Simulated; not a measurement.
System: Tl.

Method: structures of one element relaxed from several starts, energies per atom over the lowest found; plane waves with PAW datasets, scalar-relativistic, 0 K, zero pressure, differences under 4 meV/atom not resolved, mostly without spin and no moment found where it was tried; k meshes differ from cell to cell, which blurs steps of a few meV. Level: PBE, no spin-orbit coupling.

- wave cutoff: 420 eV

The lowest cell of each common structure type is shown, the nine lowest types at most, among those that were run; symmetric cells are held by their symmetry and may be saddle points.

What does the calculation give for the energies of relaxed structures above the lowest found? The cases: fcc; dhcp; simple hexagonal; bcc; 9R (Sm type); hcp; beta-tin; A15; omega.

The lowest is hcp; among the types shown, next comes bcc, from 10.4 meV/atom up. In rising order: hcp (0.0); bcc (10.4); 9R (Sm type) (15.3) and omega (16.8), within 4 of each other; dhcp (21.7) and fcc (24.1), within 4 of each other; A15 (48.1); simple hexagonal (88.6); beta-tin (97.0), in meV/atom.

| structure | energy above the lowest (meV/atom) | volume per atom (Å³) |
| --- | --- | --- |
| fcc | 24.1 | 31.07 |
| dhcp | 21.7 | 31.16 |
| simple hexagonal | 88.6 | 32.94 |
| bcc | 10.4 | 31.41 |
| 9R (Sm type) | 15.3 | 31.39 |
| hcp | 0.0 | 31.54 |
| beta-tin | 97.0 | 33.31 |
| A15 | 48.1 | 31.91 |
| omega | 16.8 | 31.82 |

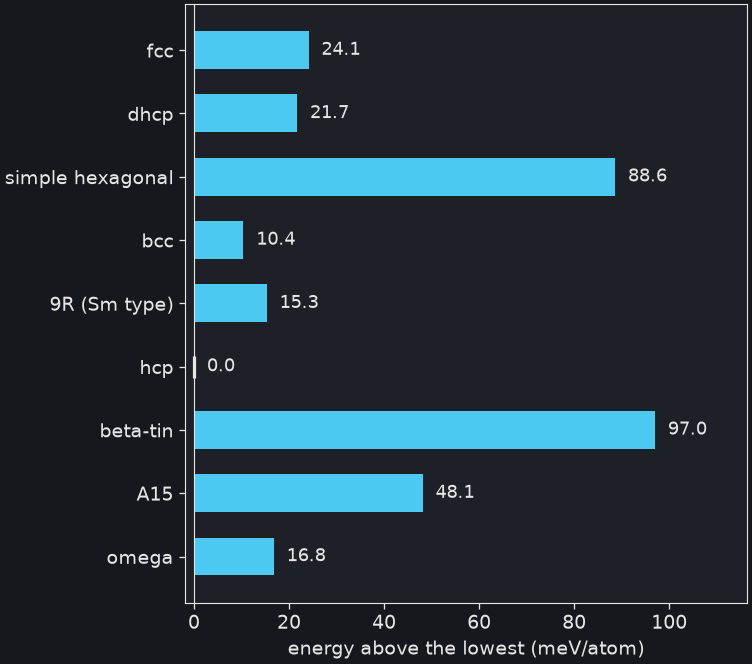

Note: the lowest cell of this level need not be the phase observed; 3 cells of other types, from 9 meV/atom up, lie in this range and aren't shown; no spin-orbit coupling, which matters for this element.

Run times: 17 timed runs behind this (PBE cell relaxation) needed 4.9 s to 24 min of wall time each (median 66 s), on 1 to 4 threads of Arm Neoverse V1 or Intel Xeon Platinum 8375C (Ice Lake), where recorded. Some hosts were shared, and the program was a development build.
